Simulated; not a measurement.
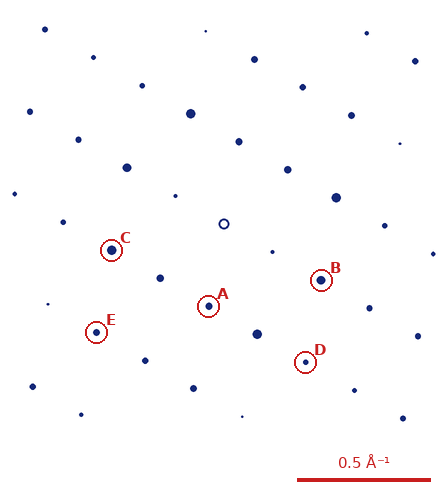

The pattern is a kinematic simulation for 200 kV electrons (no multiple scattering; isotropic B = 0.3 Å²). The zone axis points towards the electron source and the pattern is seen from the source side.

LaZn₅, space group P6/mmm (No. 191), a = 5.47 Å, c = 4.27 Å (hexagonal axes). Structure: the geometry relaxed with DFT, PAW plane waves, pbe.

| atom | site | symmetry | x | y | z |
| --- | --- | --- | --- | --- | --- |
| La | 1a | 6/mmm | 0.0000 | 0.0000 | 0.0000 |
| Zn | 2c | -6m2 | 0.3333 | 0.6667 | 0.0000 |
| Zn | 3g | mmm | 0.5000 | 0.0000 | 0.5000 |

Spot A is indexed -1 0 1 and spot B 0 -2 0.

Question: Index the other marked spots.

Answer: C = A − B = -1 2 1 (d = 2.303 Å). D = A + B = -1 -2 1 (d = 1.651 Å). E = 2A − B = -2 2 2 (d = 1.586 Å).

Question: Find the zone axis.

Answer: The cross product of A and B is parallel to [101]; every spot obeys hu + kv + lw = 0.

Cost: the run behind this (6 atoms in its input) needed 60 s of wall time on 2 threads of Arm Neoverse V1, with a peak memory of 0.52 GiB. The host was shared, and the program was a development build.
